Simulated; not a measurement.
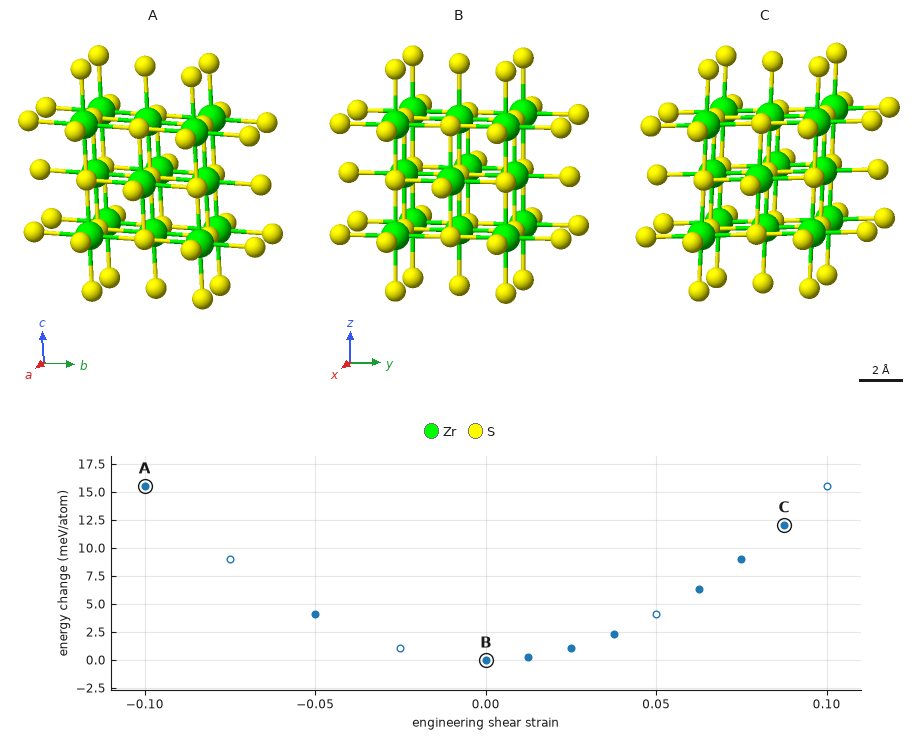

Energy scan for crystalline ZrS (Fm-3m), in which the cell is strained in shear in the yz plane, with the atoms kept at their fractional coordinates. x, y and z are the Cartesian axes of the input. The lettered frames are marked on the plot. Hollow markers are points alike by symmetry, not computed again. Style: ball-and-stick. Shown: the conventional cell (4 times the calculation's cell), along the a axis, with a slight tilt. Lengths and directions refer to the drawn axes.

The calculation used DFT r2SCAN, scalar-relativistic, plane waves, PAW. (plane-wave cutoff 500 eV; k-point mesh 16 × 16 × 16; occupations gaussian; smearing width 0.15 eV; no spin polarisation). Energies (free energies at the smearing named) are counted from the cell as listed in its source, which wasn't relaxed.

**Describe the profile.**

Of the computed points the lowest is at the strain 0.00, 0.0 meV/atom. The end points stand at 15.6 meV/atom (−0.10) and 15.6 meV/atom (0.10). The unrelaxed reference is under a pressure of −2.0 GPa. The distortion takes the space group from Fm-3m to Immm. At the strain −0.10 the cell of the drawing goes b 5.250 → 5.257 Å, c 5.250 → 5.257 Å, α 90.0° → 95.7°.

Timing: 9 of the runs behind this (r2SCAN single point; inputs of 2 atoms) took 36 to 52 s of wall time each (median 40 s), on one thread of AMD EPYC (Zen 3) or Intel Xeon at 2.7 GHz. Launch command: `dft run input.yaml --threads 1 --pin off --max-ram 2560MiB --backend cpu --events-out ev --progress --plain --runs-dir out`. The hosts were shared, and the program was a development build.
